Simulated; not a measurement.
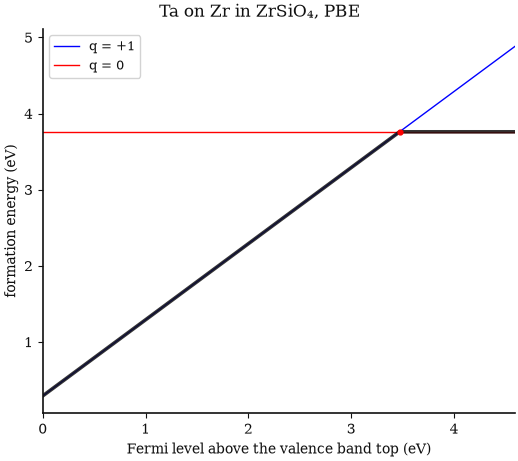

Calculation: plane-wave DFT with PAW datasets, no spin-orbit coupling: charge states of a defect in a supercell, each relaxed, energies with the Fermi level at the host's valence band top, point-charge and alignment terms added, levels over that top; states with a carrier in a band of the host get no energy and no level, and a charge is named only where none of them lies lower; host gap over the whole zone. Level: PBE.

host atoms in supercell 36; wave cutoff 420 eV; k mesh 2×2×2; k shift (0, 0, 0) (mesh steps); xc grid 2; gaussian smearing 0.02 eV; start displacement 0 Å; electrons started on no chosen atoms; host gap 4.591 eV.

Cell as given: a = 5.600 Å, b = 5.600 Å, c = 5.600 Å, α = 106.81°, β = 106.81°, γ = 114.94°; 12 atoms.

Caption: Formation energy of each charge state against the Fermi level for Ta on Zr in ZrSiO₄. The thick line follows the lowest charge state; the axis spans the host's computed gap.

The stable charge changes at 3.47 eV (+1/0) above the valence band top. Of the charges run, the lowest is +1 at the valence band top, +1 at mid-gap and 0 at the conduction band bottom, 4.59 eV higher. With the Fermi level at mid-gap the formation energy is 2.6 eV against the elements' standard states.

Caveats: no random start, atoms held to the supercell's symmetry; small supercell.

Wall-clock times with 36 atoms in the input: PBE single point, 3.6 s; PBE relaxation (2 runs), 17 to 35 s each. They ran on 8 threads of Arm Neoverse V1. Launch command: `dft run input.yaml --threads 8 --pin off --max-ram 16384MiB --backend cpu --events-out ev --progress --plain --runs-dir out`. Each time covers all that its run computed. The machines were shared with other jobs. The program was a development build.
